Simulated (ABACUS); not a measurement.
This input was run:

INPUT:
```
INPUT_PARAMETERS
suffix              HgI2
calculation         nscf
basis_type          pw
pseudo_dir          ./
symmetry            -1
dft_functional      MGGA_X_R2SCAN+MGGA_C_R2SCAN
ecutwfc             82.0
pseudo_rcut         7
nspin               1
nbands              71
ks_solver           dav
smearing_method     fd
smearing_sigma      0.00367493
scf_thr             1e-08
scf_nmax            100
mixing_type         broyden
mixing_beta         0.7
mixing_tau          1
init_chg            file
pw_diag_thr         1e-07
out_band            1
kpar                4
```

STRU:
```
ATOMIC_SPECIES
Hg 200.5920 Hg_ONCV_PBE-1.2.upf
I 126.9045 I_ONCV_PBE-1.2.upf

LATTICE_CONSTANT
1.8897261246

LATTICE_VECTORS
2.3668000000 -3.7041500000 0.0000000000
2.3668000000 3.7041500000 0.0000000000
0.0000000000 0.0000000000 13.9430000000

ATOMIC_POSITIONS
Direct

Hg
0.0
2
0.3414000000 0.6586000000 0.5039000000 1 1 1
0.6586000000 0.3414000000 0.0039000000 1 1 1

I
0.0
4
0.5931000000 0.4069000000 0.3711000000 1 1 1
0.4069000000 0.5931000000 0.8711000000 1 1 1
0.0894000000 0.9106000000 0.6368000000 1 1 1
0.9106000000 0.0894000000 0.1368000000 1 1 1
```

KPT:
```
K_POINTS
14
Line
0.00000000 0.00000000 0.00000000 6 // G
0.35206715 0.35206715 0.00000000 6 // X
0.00000000 0.50000000 0.00000000 6 // S
0.00000000 0.50000000 0.50000000 6 // R
0.35206715 0.35206715 0.50000000 6 // A
0.00000000 0.00000000 0.50000000 6 // Z
0.00000000 0.00000000 0.00000000 6 // G
-0.50000000 0.50000000 0.00000000 6 // Y
-0.35206715 0.64793285 0.00000000 6 // X1
-0.35206715 0.64793285 0.50000000 6 // A1
-0.50000000 0.50000000 0.50000000 6 // T
-0.50000000 0.50000000 0.00000000 1 // Y
0.00000000 0.00000000 0.50000000 6 // Z
-0.50000000 0.50000000 0.50000000 1 // T
```

System: HgI2, space group Cmc2_1, 6 atoms in the primitive cell.

Method: r2SCAN, SG15 ONCV 1.2 PBE, no spin polarisation, no spin-orbit coupling, 1116 eV cutoff, Fermi-Dirac smearing of 0.05 eV (ABACUS 3.10.1).

What does the calculation give for the electronic structure? The path is Γ–X–S–R–A–Z–Γ–Y–X1–A1–T–Y|Z–T.

The material is gapped. The gap along this path is 2.34 eV and indirect, from the valence-band top between Z and Γ to the conduction-band bottom at Y; the smallest direct gap is 2.56 eV, at Y. At Z the top valence band lies only 0.01 eV lower. The top valence band spans 0.5 eV and the lowest conduction band 0.8 eV. The direct gaps are 3.13 eV at A, 2.77 eV at X and 2.77 eV at X1.

The density is read from an earlier self-consistent run, whose mesh may be coarse. The potentials were made for another functional. Spin-orbit coupling is left out, which matters for Hg and I. LDA, GGA and most meta-GGA functionals understate gaps. The usual form of HgI2 is red tetragonal. In reduced coordinates of the cell that was run, X is (0.352, 0.352, 0), S is (0, 0.5, 0), R is (0, 0.5, 0.5), A is (0.352, 0.352, 0.5), Z is (0, 0, 0.5), Y is (−0.5, 0.5, 0), X1 is (−0.352, 0.648, 0), A1 is (−0.352, 0.648, 0.5) and T is (−0.5, 0.5, 0.5).

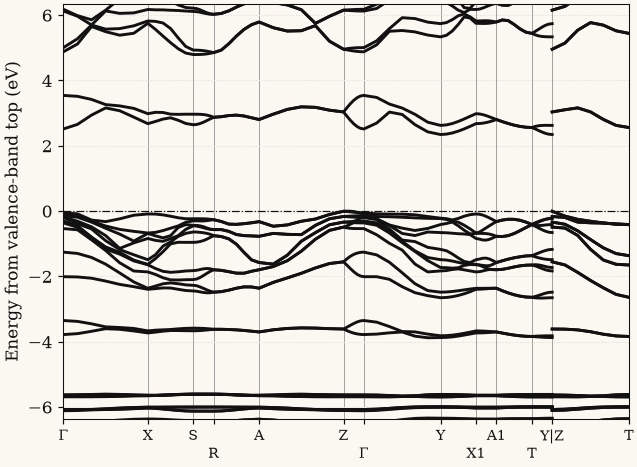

Band structure. Energies are counted from the top of the valence band. The path has few k points, so lines between them are rough.

Time and hardware: the ABACUS run behind this (6 atoms in its input, one SCF iteration) needed 12 min of wall time on 4 MPI ranks of Intel Xeon Platinum 8488C (Sapphire Rapids). The command was `OMP_NUM_THREADS=1 mpirun -np 4 abacus > log`. The host was shared with other jobs.
